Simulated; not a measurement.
```
CELL_PARAMETERS angstrom
-0.00001 -0.00003 -2.82419
-2.56662 2.57604 1.41212
5.12568 5.14447 0.00007
ATOMIC_POSITIONS crystal
Ge 0.24754 0.25000 0.12500
Ge 0.74696 0.25003 0.62500
Ge 0.25278 0.74993 0.37501
Ge 0.75272 0.75004 0.87500
```

Space group Imma; a cell that goes back to a database of computed crystals (as listed there, or changed since), not necessarily the ambient phase.

All numbers below come from an electronic-structure code, DFT r2SCAN, scalar-relativistic, plane waves, PAW.

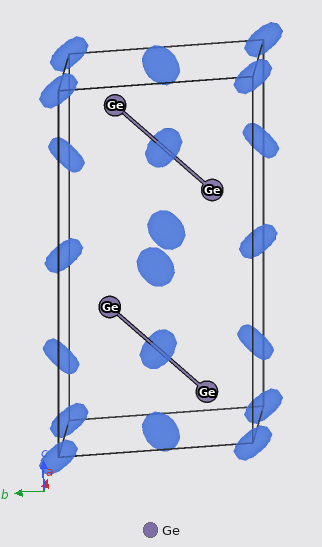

Ge. Isosurface of the ELF at 0.6 (blue), seen at an oblique angle. Only the valence region is drawn (cores and ρ < 0.01 e/Å³ removed). Sticks mark near contacts.

Core electrons are frozen (PAW), and the valence fields are smoothed inside the atomic spheres.

Where are the electrons localised?

The surface consists of eight regions between bonded Ge–Ge atoms, counted in one cell of 4 atoms. Any copies at cell faces, edges or corners count once.

Values along some short contacts:
Ge–Ge (2.66 Å): the ELF peaks at about 0.65 between the atoms. Ge–Ge (2.82 Å): the ELF reaches about 0.50 near the midpoint.

Cost: the r2SCAN cell relaxation behind this (4 atoms in its input) needed 4.6 min on 2 threads of Intel Xeon 6975P-C (Granite Rapids), with a peak memory of 1.4 GiB. Launch command: `dft run input.yaml --threads 2 --pin off --max-ram 5120MiB --backend cpu --events-out ev --progress --plain --runs-dir out`. The host was shared, and the program was a development build.
